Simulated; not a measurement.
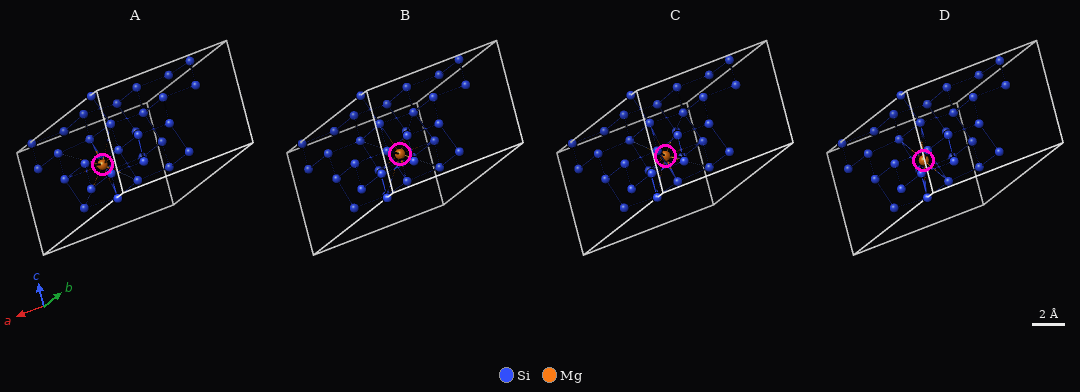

4 geometries from a converged minimum-energy path of a defect cell of composition MgSi32 (cell charge +2) (33 atoms in the cell), shuffled. The picture is a ball-and-stick view of the simulation cell (origin moved), seen from a free direction. The moving atom is ringed, with any periodic copies. Bonds to atoms that aren't drawn are left out.

The calculation used DFT PBE, scalar-relativistic, plane waves, PAW. Settings: plane-wave cutoff 420 eV; k-point mesh 2 × 2 × 2; Gaussian smearing 0.02 eV; 5 movable images; climbing image.

Q: Which frame is the top of the path?

A: D. In order along the path, whose images run from 0 to 6: B (image 0, 0.00 eV), C (image 1, +0.27 eV), D (image 3, +1.07 eV), A (image 5, +0.27 eV). The Mg atom travels furthest, 2.37 Å from end to end, along +a, on a straight line. At the highest image its nearest neighbour (Si) is 2.46 Å away, against 2.51 Å at the start, and the surrounding atoms stand up to 0.11 Å off the mean of their end positions.

Limits of the set-up: the cell is charged, on a uniform background, and energies carry no finite-size correction.

A run of the PBE path search behind this (33 atoms in its input) took 4.8 min of wall time on 4 threads of Arm Neoverse V1, with a peak memory of 2.8 GiB. The command was `dft run input.yaml --threads 4 --pin off --max-ram 8192MiB --backend cpu --events-out ev --progress --plain --runs-dir out`. The host was shared, so the time is rough. The program was a development build.
